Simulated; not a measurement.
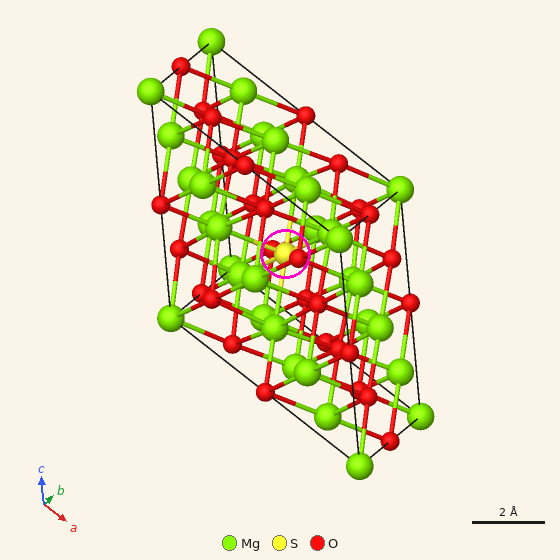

Structure drawing (ball-and-stick), viewed slightly off an axis. Thin lines show the supercell, with boundary atoms drawn in all their periodic places. The host is MgO, in a cell of 32 sites, and the cell is neutral. A ring marks the defect's site.

**Name the defect and give its surroundings.**

Sulfur on an oxygen site (a substitutional impurity). It is bonded to six Mg in an octahedral arrangement at about 2.3 Å.

The atoms were relaxed in the host's cell with DFT PBE, scalar-relativistic, plane waves, PAW.

Cost: the PBE relaxation behind this (32 atoms in its input) took 6.1 s on 8 threads of Arm Neoverse V2, with a peak memory of 0.78 GiB. The machine was shared, and the program was a development build.
